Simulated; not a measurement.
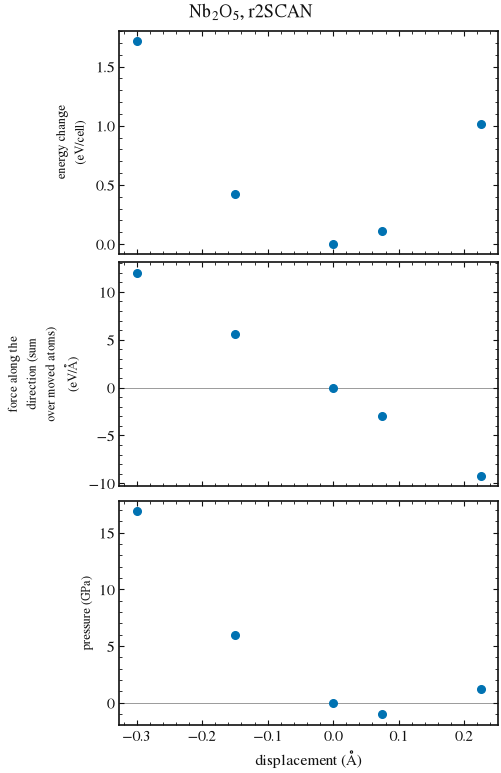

The figure shows the energy change, force along the direction (sum over moved atoms) and pressure against displacement for Nb₂O₅, space group C2 (No. 5).

Structure:
```
CELL_PARAMETERS angstrom
3.04528 -2.57623 0.00384
3.04528 2.57623 0.00384
-2.75228 0.00000 5.06375
ATOMIC_POSITIONS crystal
Nb 0.76965 0.84879 0.70558
Nb 0.15121 0.23035 0.29442
O 0.71828 0.28172 0.50000
O 0.20980 0.63692 0.64700
O 0.11380 0.23781 0.96344
O 0.76219 0.88620 0.03656
O 0.36308 0.79020 0.35300
```

Computed with an electronic-structure code: all atoms of one element of a crystal moved along a line, all else fixed, by plane-wave density functional theory with PAW datasets, free energies less that of the undisturbed cell, pressure positive in compression; scalar-relativistic. Level: r2SCAN, no spin polarisation.

- wave cutoff: 500 eV
- k mesh: 8×8×6
- occupations: Gaussian
- smearing width: 0.05 eV
- k shift: (0, 0, 0) (mesh steps)
- start: relaxed
- moved element: O
- direction: (−0.7287, −0.5262, 0.4384) (Cartesian unit vector)

Q: Does the undistorted structure sit at the bottom of the curve?

A: Yes: the energy rises on both sides of the starting structure, which is therefore a minimum along this path.

Q: What does the force along the direction (sum over moved atoms) do across the range?

A: It falls from 12.0 eV/Å at displacement −0.300 Å to −9.2 eV/Å at 0.225 Å, and changes sign near 0.00 Å.

Q: Read off the course of the pressure.

A: It goes from 16.9 GPa at displacement −0.300 Å to 1.2 GPa at 0.225 Å, not monotonically, with a low of −1.0 GPa at 0.075 Å, and changes sign near 0.00 Å and 0.14 Å.

Time and hardware: 5 of the runs behind this (r2SCAN single point; inputs of 7 atoms) needed 29 to 87 s of wall time each (median 85 s), on 2 threads of Arm Neoverse V2 or Intel Xeon at 2.5 GHz (Skylake/Cascade Lake). Launch command: `dft run input.yaml --threads 2 --pin off --max-ram 5120MiB --backend cpu --events-out ev --progress --plain --runs-dir out`. The hosts were shared with other jobs. The program was a development build.
